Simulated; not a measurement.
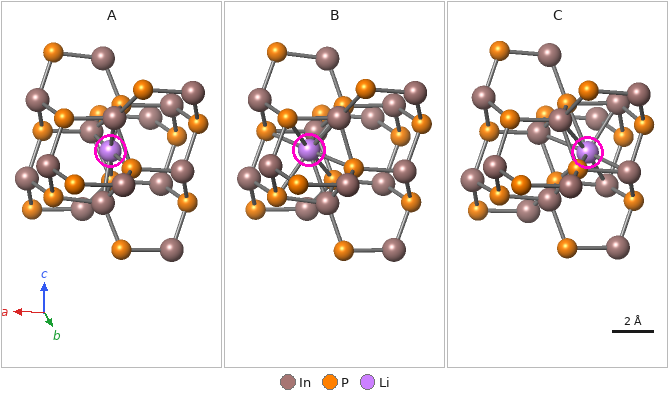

3 geometries from a converged minimum-energy path of a defect cell of composition LiIn₆P₆ (cell charge +1) (13 atoms in the cell), shuffled. The picture is a ball-and-stick view of the atoms within 5.9 Å of the middle of the path, seen from a free direction. The moving atom is ringed, with any periodic copies. Bonds to atoms that aren't drawn are left out.

Level of theory: DFT PBEsol, scalar-relativistic, plane waves, PAW. Set-up: plane-wave cutoff 420 eV; k-point mesh 2 × 2 × 2; Gaussian smearing 0.02 eV; 5 movable images; climbing image.

Q: Which of them lies highest in energy?

A: A. In order along the path, whose images run from 0 to 6: B (image 1, +0.11 eV), A (image 3, +0.51 eV), C (image 6, 0.00 eV). The Li atom travels furthest, 3.41 Å from end to end, along −a, on a straight line. At the highest image its nearest neighbour (P) is 2.37 Å away, against 2.59 Å at the start, and the surrounding atoms stand up to 0.13 Å off the mean of their end positions.

Limits of the set-up: the periodic images lie only 6.8 Å apart, so the values are limited by the cell's size; the cell is charged, on a uniform background, and energies carry no finite-size correction.

Cost: 56 s on 4 threads of Arm Neoverse V2, with other jobs on the host, peak memory 1.6 GiB.
